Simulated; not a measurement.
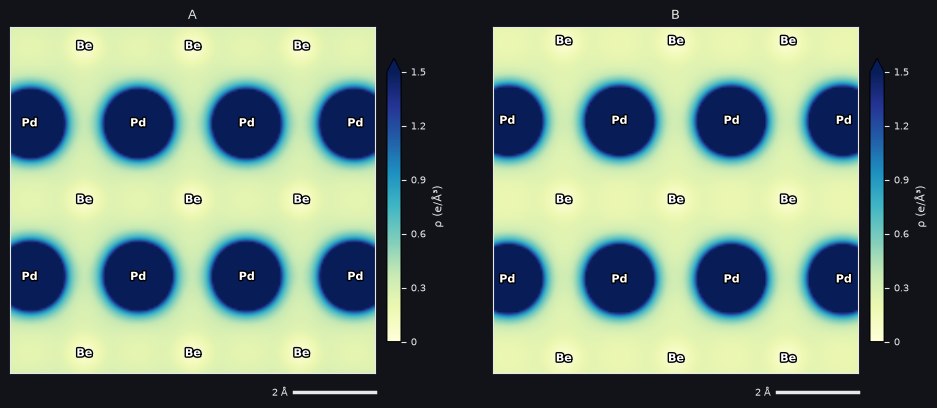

BePd. The valence charge density (pseudo) of two cells that differ in size, on the (101̄) plane of each (indices in the axes of the calculation cell), at one length scale and on one colour scale; one has 9.7 and the other 10.7 Å³ an atom.

Space group Pm-3m.

All numbers below come from DFT LDA, scalar-relativistic, plane waves, PAW.

The density is the valence pseudo-density of a PAW calculation; it isn't the true density close to the nuclei.

The larger cell:

```
CELL_PARAMETERS angstrom
2.77353 0.00000 0.00000
0.00000 2.77353 0.00000
0.00000 0.00000 2.77353
ATOMIC_POSITIONS crystal
Be 0.00000 0.00000 0.00000
Pd 0.50000 0.50000 0.50000
```

The smaller cell: a = 2.685 Å, b = 2.685 Å, c = 2.685 Å, α = 90.00°, β = 90.00°, γ = 90.00°.

**Which panel shows the smaller cell, and what does the compression change?**

Panel A is the smaller cell, by 9 % in volume. From the larger cell to the smaller, Be–Pd goes from 2.40 to 2.33 Å, and the density at its midpoint from 0.39 to 0.46 e/Å³; the pressure goes from 0.0 to 25 GPa.

Time and hardware: of two timed runs behind this (LDA cell relaxation; inputs of 2 atoms), the shorter took 7.3 s of wall time and the longer 12 s, on one thread of Arm Neoverse V2. The hosts were shared with other jobs. The program was a development build.
